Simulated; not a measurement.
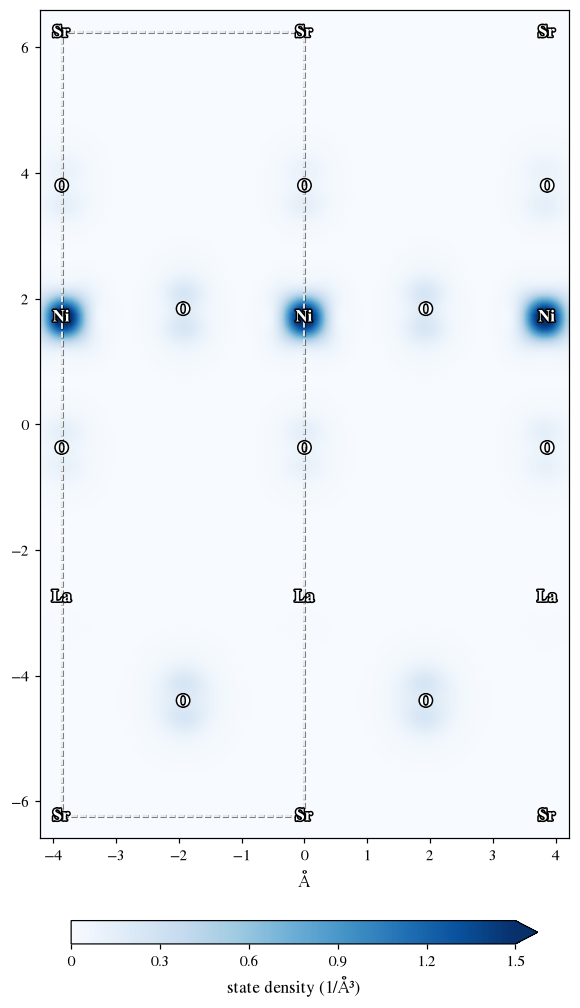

The picture shows: SrLaNiO₄. Density of the Kohn–Sham states from −1.2 to 0.0 eV about the Fermi level (the filled states just under the Fermi level), scaled to one electron a cell: a map on the (010) plane of the conventional cell.

Space group I4mm; not relaxed (largest force 0.4 eV/Å); the calculation finds a residual pressure of about −4 GPa at this fixed cell; spin-polarised. It comes out metallic at this level (no Hubbard term), which in such compounds can be an artefact. Net moment 1.0 μB in the 7-atom cell of the calculation; not all magnetic orders were tried. r2SCAN tends to overestimate the moments of metals. The cell comes from a database of computed structures, not from a measurement.

Method: DFT r2SCAN, scalar-relativistic, plane waves, PAW.

The plotted fields are those of the smooth pseudo-waves, so they aren't physical inside the PAW spheres.

Input file:

```
crystal:
  lattice:
    - [0.0, -3.864024, 0.0]
    - [3.864024, 0.0, 0.0]
    - [-1.932012, 1.932012, 6.236601]
  atoms:
    - { symbol: Sr, position: [0.360131, 0.360131, 0.720262] }
    - { symbol: La, position: [0.639448, 0.639448, 0.278896] }
    - { symbol: Ni, position: [0.996774, 0.996774, 0.993548], spin: 1.02 }
    - { symbol: O, position: [0.163223, 0.163223, 0.326446], spin: -0.01 }
    - { symbol: O, position: [0.828714, 0.828714, 0.657428], spin: 0.01 }
    - { symbol: O, position: [0.505856, 0.005856, 0.011712], spin: -0.03 }
    - { symbol: O, position: [0.005856, 0.505856, 0.011712], spin: -0.03 }
magnetization:
  spin_polarized: true
basis:
  ecutwfc: 500
  fft_grid_basis: typed
kpoints:
  mp_grid: { grid: [8, 8, 8] }
hamiltonian:
  xc: r2scan
  pseudopotentials: { kind: paw }
scf:
  occupations: { method: gaussian, width: 0.05 }
  n_extra_bands: 9
output:
  forces: true
  stress: false
  eigenvalues: true
  bader: false
  write_density: false
  volumetric_format: npy
  populations: true
  band_densities:
    - { e_range: [-0.25, 0.25] }
    - { e_range: [-1.2, 0.0] }
    - { e_range: [0.0, 1.2] }
    - { e_range: [-7.06, -4.69] }
    - { e_range: [-4.69, -2.35] }
    - { e_range: [-16.02, -14.18] }
    - { e_range: [-19.98, -17.62] }
  dos:
    e_range: [-30, 8]
    de: 0.02
    method: { smearing: { sigma: 0.03, scheme: gaussian } }
    projected: { site_lists: { La: [La], Ni: [Ni], O: [O], Sr: [Sr] } }
checkpoint:
  read: start.run
  write: ck
  compress: false
  write_wavefunctions: false
  write_every: 100000
```

Launched as:

```sh
dft run input.yaml --threads 2 --pin off --max-ram 4096MiB --backend cpu --events-out ev --progress --plain --runs-dir out
```

The picture shows the conventional cell (a = 3.86 Å, b = 3.86 Å, c = 12.47 Å, α = 90.00°, β = 90.00°, γ = 90.00°).

### What is the character of these states?

Löwdin projections on the PAW files' atomic orbitals give O 2p (55 %) and Ni 3d (40 %).
- In space (atomic cells sized by Bader volumes) the density divides as O about 50 %, Ni about 45 %, La little and Sr little.
- Its net spin polarisation is −13 % (up less down).
- Little of the density lies between the atoms' surroundings.

Cost of the run: 100 s on 2 threads of Arm Neoverse N1, with other jobs on the host, peak memory 0.8 GiB.
